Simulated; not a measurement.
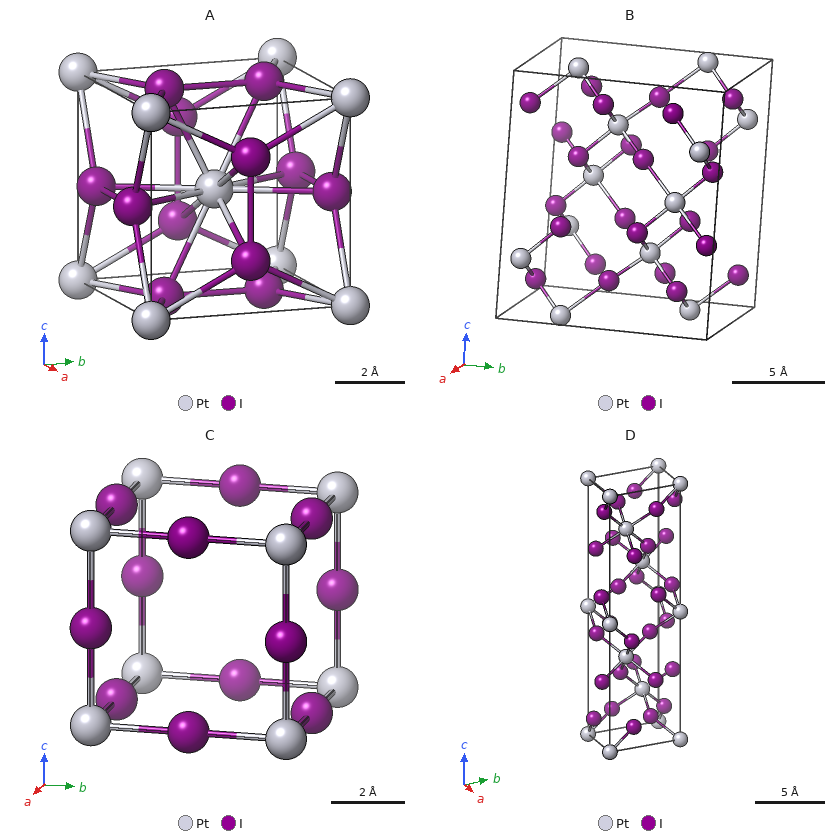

Four structures of PtI₃, each relaxed to rest (conventional cells in solid outline, small ones repeated, each panel with its own scale). Method: DFT PBE, scalar-relativistic, plane waves, PAW, without spin polarisation.

Question: What are the structures shown?

Answer: A: Cr₃Si (A15) type, Pm-3n; B: 32 atoms a cell on a base-centred monoclinic lattice, C2/c; C: ReO₃ type, Pm-3m; D: 24 atoms a cell on a rhombohedral (trigonal R) lattice, R-3c.

Question: Which of these is lowest in energy, and how far above it do the others lie?

Answer: B, then D (+118 meV/atom), C (+277 meV/atom) and A (+1124 meV/atom), energies at zero smearing.

Question: Collect the results in a table.

Answer:
| panel | structure | E − E(lowest) (meV/atom) | volume (Å³/atom) | gap (eV) |
| --- | --- | --- | --- | --- |
| B | C2/c | 0 | 36.9 | 0.31 |
| D | R-3c | 118 | 33.6 | metal |
| C | Pm-3m | 277 | 42.4 | metal |
| A | Pm-3n | 1124 | 30.2 | metal |

Some of these may be structure types tried for this composition rather than known phases, and the most stable form need not be among them. Gaps are taken on the k-mesh or band path of each run.

Run times: 4 timed runs behind this (PBE cell relaxation; inputs of 4 to 16 atoms) took 1.8 to 4.6 min of wall time each, on 1 to 4 threads of various Arm Neoverse and Intel Xeon processors. The hosts were shared, so the times are rough. The program was a development build.
